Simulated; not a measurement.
## Run report: Ti, geometry relaxation (part 2 of 2)

Continued. System: Ti (Cmcm, 6 atoms in the cell). Method: DFT LDA, scalar-relativistic, plane waves, PAW, no spin polarisation; cutoff 420 eV, 5×4×24 k-mesh, Gaussian smearing of 0.1 eV. The structure derives from a Materials Project entry. It belongs to a series of runs on one base structure; here: film's bulk on the substrate's plane, third vector and atoms relaxed.

Geometry of the input (Å; fractional positions):
```
6.8848  0.0000  0.0000
-2.2949  10.2633  0.0000
-1.9125  -1.7106  1.3930
Ti 0.3056  0.0278  0.0000
Ti 0.6389  0.6944  0.0000
Ti 0.9722  0.3611  0.0000
Ti 0.6944  0.9722  0.0000
Ti 0.0278  0.6389  0.0000
Ti 0.3611  0.3056  0.0000
```

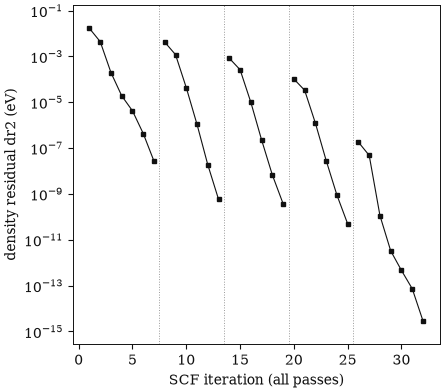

Figure 1. Convergence of the self-consistent field: density residual dr2 against the SCF iteration. The dotted lines part the SCF passes of the relaxation: geometry steps, rejected trials and re-solves on a re-selected basis. The 5 passes take 6 to 7 iterations each, 32 in all.

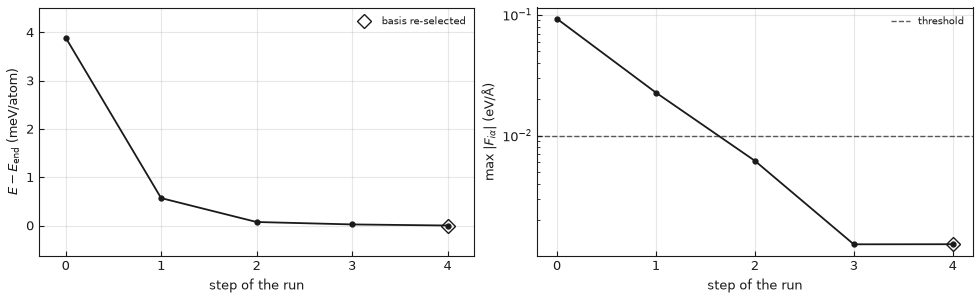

Figure 2. Progress of the relaxation, step by step (the first geometry is step 0 here and step 1 in the log).

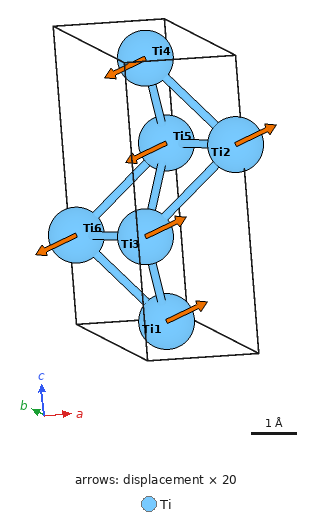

Figure 3. The starting structure with the displacements (without the part carried along by the change of the cell) as orange arrows, magnified 20 times (ball-and-stick view of the reduced cell, seen slightly off an axis). The energy falls by 3.9 meV per atom in 3 geometry steps. The largest force component goes from 0.093 to 0.0013 eV/Å. The pressure goes from −2.23 to −2.96 GPa. The largest moves relative to the cell, 0.053 Å, are those of Ti1, Ti2, Ti3, Ti4, Ti5 and Ti6. Cell: a 2.920 → 2.923 Å (+0.1 %), b 5.369 → 5.379 Å (+0.2 %), c 6.717 → 6.730 Å (+0.2 %), α 74.9° → 75.1°, β 87.8° → 88.0°, γ 75.7° → 75.5°. Volume +0.6 %. Among the contacts that change: Ti1–Ti4 2.862 → 2.800 Å, Ti1–Ti2 2.786 → 2.801 Å. The space group, which depends on the tolerance, stays Cmcm (No. 63). A last SCF at the same geometry on a re-selected plane-wave basis shifts the energy by next to nothing (0.0 meV per atom). (Atoms are counted from 1 in the order of the input.)

```
basis re-selected at this cell: Δ(F+E_penalty+E_count) = -1.348e-4 eV, ΔP = +0.004 GPa vs the last step (what re-selecting the basis moved, of the pressure what is left beyond the Pulay correction that the steps carried, after the strain that the cell walked since its last selection, with what the two solves' SCF thresholds leave and, on support functions, any second-order correction that the steps lacked; it is no measure of the basis error at this ecutwfc). This SCF's stress stands 9.68e-3 GPa from its target on what of the cell is left free (relax.cell.stress_tol is 1.00e-1 GPa) and its largest allowed force component is 1.26e-3 eV/Å (relax.f_tol is 1.00e-2 eV/Å): within both
SCF converged after 7 iterations
Free energy (F): -14701.756299 eV
Harris-Foulkes:  -14701.756299 eV  (|F-HF|=3.64e-12)
Internal energy: -14701.718760 eV  (E = F + TS)
E sigma→0 (E₀):  -14701.737529 eV
Entropy (-TS):   -0.037538 eV (-6.256 meV/atom)
Fermi energy:    13.850813 eV
--- Per-component energies (eV) ---
  E_band       = -887.530254
  E_kinetic    = 1640.771681
  E_local      = -4731.375044  (includes V_loc(G=0)·N_el)
  E_nonlocal   = 73.055658
  E_hartree    = 1946.844437
  E_xc         = -581.606542
  E_vxc        = -731.986498  (∫ρ·V_xc dr)
  E_paw        = -5994.947766  (= ΣΔE_a)
  E_vpaw       = -1031.685553  (= ΣTr[D̂ρ^β])
  E_aug_tail   = 0.000626  (compensation charges beyond the density's cutoff)
  E_ewald      = -7056.417512
  E_core_change = 1.955702  (= ΣΔE_core)
  E_smearing   = -0.037538  (= −TS)
  E_closure    = 0.000000  (closes the sum)
  Σ components = -14701.756299   (vs F -14701.756299, Δ=0.00e0)
--- Forces (eV/Å), atoms counted from 1 ---
  atom   1  Ti     0.00125796     0.00114158     0.00005381
  atom   2  Ti     0.00125796     0.00114158     0.00005381
  atom   3  Ti     0.00125796     0.00114158     0.00005381
  atom   4  Ti    -0.00125796    -0.00114158    -0.00005381
  atom   5  Ti    -0.00125796    -0.00114158    -0.00005381
  atom   6  Ti    -0.00125796    -0.00114158    -0.00005381
  max |Σ_I F_I| component: 4.34e-19 eV/Å
--- Stress (GPa, compression-positive) ---
       -4.511994      -0.743521      -0.000718
       -0.743521      -4.362894       0.006471
       -0.000718       0.006471       0.006169
  P = ⅓ Tr σ = -2.9562 GPa (-29.562 kbar)
--- Band table (eV; the first three rows and the last of 242) ---
  k-point 0: bands = ["-42.2711", "-42.1311", "-42.1311", "-42.0975", "-42.0795", "-42.0795", "-19.2434", "-19.0535", "-19.0535", "-18.9324", "-18.9324", "-18.7083", "-18.7083", "-18.5978", "-18.5978", "-18.5242", "-18.5242", "-18.5228", "-18.4867", "-18.4867", "-18.4213", "-18.3930", "-18.3757", "-18.3330", "7.6679", "10.7316", "10.7316", "11.0822", "11.6565", "11.6565", "12.7161", "12.7161", "13.4108", "13.4108", "14.2604", "14.4546", "14.4546", "14.6113", "14.8505", "14.9833", "14.9833", "15.0385", "15.0385", "15.0997"]
  k-point 1: bands = ["-42.2635", "-42.1567", "-42.1088", "-42.0953", "-42.0936", "-42.0677", "-19.2293", "-19.1090", "-19.0149", "-19.0136", "-18.8346", "-18.7135", "-18.6648", "-18.6337", "-18.5634", "-18.5297", "-18.5253", "-18.5135", "-18.5109", "-18.4643", "-18.4595", "-18.3973", "-18.3766", "-18.3711", "7.8314", "10.2637", "11.0317", "11.2117", "11.6263", "11.6621", "12.7011", "12.8186", "13.2021", "13.5905", "14.1872", "14.3958", "14.4815", "14.5461", "14.6561", "14.7391", "14.9872", "15.0319", "15.0762", "15.2613"]
  k-point 2: bands = ["-42.2423", "-42.1802", "-42.1110", "-42.0947", "-42.0831", "-42.0624", "-19.1887", "-19.1378", "-19.0498", "-19.0107", "-18.7581", "-18.7224", "-18.6508", "-18.6036", "-18.5596", "-18.5551", "-18.5546", "-18.5335", "-18.5100", "-18.4657", "-18.4638", "-18.4476", "-18.4105", "-18.3891", "8.3039", "9.7662", "11.1855", "11.4826", "11.5617", "11.6815", "12.7929", "12.9598", "13.0693", "13.6876", "13.7819", "14.1246", "14.1677", "14.3853", "14.5998", "14.7708", "15.1026", "15.1149", "15.2501", "15.2509"]
  k-point 241: bands = ["-42.2331", "-42.1532", "-42.1309", "-42.1124", "-42.1073", "-42.0495", "-19.1232", "-19.0930", "-18.9380", "-18.9200", "-18.8520", "-18.8386", "-18.6773", "-18.5744", "-18.5586", "-18.5563", "-18.5467", "-18.5411", "-18.4970", "-18.4821", "-18.4785", "-18.4704", "-18.4094", "-18.3826", "8.5164", "10.3162", "10.8479", "11.2380", "11.2787", "11.6757", "12.1507", "13.3079", "13.3085", "13.5859", "13.6173", "14.0238", "14.2816", "14.3171", "14.5158", "14.5369", "14.8560", "14.9797", "15.0065", "15.0468"]
--- Relaxed structure (4 steps of the walk, 4 accepted, 1 SCFs on fresh bases) ---
  F+E_penalty+E_count = -14701.75629856 eV   max|allowed force component| = 1.258e-3 eV/Å   (the final SCF, on the basis selected at the relaxed cell)
  cell:  # Å, volume = 98.9740 Å³
    - [6.88484001204999, 1.3429518603975024e-7, 0.001470085512693265]
    - [-2.2949464704878864, 10.263313538636556, -0.0023651759862852893]
    - [-1.912158149651237, -1.7108068096503928, 1.4005866904545725]
  atoms:
    - { symbol: Ti, position: [0.31240502299460704, 0.03113156246013111, -7.743540733193334e-5] }
    - { symbol: Ti, position: [0.6457383563279405, 0.697798229126798, -7.74354073319331e-5] }
    - { symbol: Ti, position: [0.979071689661274, 0.3644648957934645, -7.743540733193326e-5] }
    - { symbol: Ti, position: [0.6875949770053931, 0.9688684375398688, 7.743540733193353e-5] }
    - { symbol: Ti, position: [0.02092831033872632, 0.6355351042065354, 7.743540733193353e-5] }
    - { symbol: Ti, position: [0.35426164367205965, 0.30220177087320216, 7.743540733193342e-5] }
```

Trajectory as extended XYZ (Å, eV, eV/Å), 5 frames, from step=1 to step=5
```
6
Lattice="6.8848 0.0000 0.0000 -2.2949 10.2633 0.0000 -1.9125 -1.7106 1.3930" Properties=species:S:1:pos:R:3:forces:R:3 step=1 energy=-14701.73295 pressure_GPa=-2.23
Ti    2.0400    0.2851    0.0000    0.0927   0.0784  -0.0001
Ti    2.8049    7.1273    0.0000    0.0927   0.0784  -0.0001
Ti    5.8649    3.7062    0.0000    0.0927   0.0784  -0.0001
Ti    2.5499    9.9782    0.0000   -0.0927  -0.0784   0.0001
Ti   -1.2750    6.5571    0.0000   -0.0927  -0.0784   0.0001
Ti    1.7850    3.1360    0.0000   -0.0927  -0.0784   0.0001
6
Lattice="6.8848 0.0000 0.0009 -2.2949 10.2633 -0.0000 -1.9123 -1.7105 1.4085" Properties=species:S:1:pos:R:3:forces:R:3 step=2 energy=-14701.75289 pressure_GPa=-3.59
Ti    2.0657    0.3076    0.0002    0.0227   0.0176  -0.0003
Ti    2.8306    7.1498    0.0004    0.0227   0.0176  -0.0003
Ti    5.8906    3.7287    0.0008    0.0227   0.0176  -0.0003
Ti    2.5242    9.9557    0.0007   -0.0227  -0.0176   0.0003
Ti   -1.3007    6.5346    0.0001   -0.0227  -0.0176   0.0003
Ti    1.7593    3.1135    0.0004   -0.0227  -0.0176   0.0003
6
Lattice="6.8848 0.0000 0.0006 -2.2949 10.2633 -0.0007 -1.9123 -1.7106 1.4029" Properties=species:S:1:pos:R:3:forces:R:3 step=3 energy=-14701.75586 pressure_GPa=-3.14
Ti    2.0760    0.3165    0.0000    0.0062   0.0049   0.0001
Ti    2.8410    7.1587   -0.0003    0.0062   0.0049   0.0001
Ti    5.9009    3.7376    0.0002    0.0062   0.0049   0.0001
Ti    2.5139    9.9468   -0.0002   -0.0062  -0.0049  -0.0001
Ti   -1.3110    6.5257   -0.0003   -0.0062  -0.0049  -0.0001
Ti    1.7489    3.1046    0.0001   -0.0062  -0.0049  -0.0001
6
Lattice="6.8848 0.0000 0.0015 -2.2949 10.2633 -0.0024 -1.9122 -1.7108 1.4006" Properties=species:S:1:pos:R:3:forces:R:3 step=4 energy=-14701.75616 pressure_GPa=-2.96
Ti    2.0796    0.3196    0.0003    0.0013   0.0011   0.0001
Ti    2.8445    7.1619   -0.0008    0.0013   0.0011   0.0001
Ti    5.9045    3.7407    0.0005    0.0013   0.0011   0.0001
Ti    2.5103    9.9437   -0.0012   -0.0013  -0.0011  -0.0001
Ti   -1.3146    6.5226   -0.0014   -0.0013  -0.0011  -0.0001
Ti    1.7453    3.1015   -0.0001   -0.0013  -0.0011  -0.0001
6
Lattice="6.8848 0.0000 0.0015 -2.2949 10.2633 -0.0024 -1.9122 -1.7108 1.4006" Properties=species:S:1:pos:R:3:forces:R:3 step=5 energy=-14701.75630 pressure_GPa=-2.96
Ti    2.0796    0.3196    0.0003    0.0013   0.0011   0.0001
Ti    2.8445    7.1619   -0.0008    0.0013   0.0011   0.0001
Ti    5.9045    3.7407    0.0005    0.0013   0.0011   0.0001
Ti    2.5103    9.9437   -0.0012   -0.0013  -0.0011  -0.0001
Ti   -1.3146    6.5226   -0.0014   -0.0013  -0.0011  -0.0001
Ti    1.7453    3.1015   -0.0001   -0.0013  -0.0011  -0.0001
```

Timing: the LDA cell relaxation behind this (6 atoms in its input) took 23 s of wall time on 8 threads of Intel Xeon 6975P-C (Granite Rapids), with a peak memory of 1.1 GiB. The command was `dft run input.yaml --threads 8 --pin off --max-ram 28672MiB --backend cpu --events-out ev --progress --plain --runs-dir out`. The host was shared with other jobs. The program was a development build.
